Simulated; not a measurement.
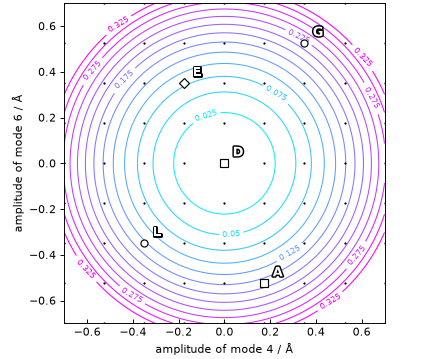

CdTe (P6_3mc, No. 186; 8 atoms in the cell). The energy is mapped over two normal modes frozen in (zone-centre modes of the 8-atom cell of this scan, which folds in the wave vector (0, 0, 1/2) of the primitive cell). The first coordinate is: amplitude of mode 4 (24 cm⁻¹), largest displacement; the second: amplitude of mode 6 (24 cm⁻¹), largest displacement. Nothing is relaxed (the cell and all other modes fixed). Grid: 9 × 9 points; 25 points were computed and 56 follow by symmetry. Points are written as (first, second). Energies are in eV per cell, from the lowest grid point. All numbers below come from DFT LDA, scalar-relativistic, plane waves, PAW. Settings: cutoff 420 eV, k-mesh 9×9×2 in the order of the run's cell vectors, gaussian smearing 0.05 eV, no spin polarisation.

In the figure: contour lines labelled in eV (none above 0.325), dots at the grid points, lettered points. Between grid points the surface is interpolated.

Question: Is D the lowest point of the computed grid?

Answer: Yes. D, at (0.000 Å, 0.000 Å), has the lowest energy of the grid.

Question: What kind of point is each of A, D, E, G, L: minimum, saddle, maximum or slope?

Answer: A: on a slope; D: minimum; E: on a slope; G: on a slope; L: on a slope. (In these two coordinates alone; a stationary point may lie a little off the grid point.)

PAW datasets: the set soft_1.

Cost: the run behind this (8 atoms in its input) took 16 min of wall time on 4 threads of Intel Xeon Platinum 8259CL (Skylake/Cascade Lake). Command: `dft run input.yaml --threads 4 --pin off --max-ram 8192MiB --backend cpu --events-out ev --progress --plain --runs-dir out`. The host was shared, so the time is rough. The program was a development build.
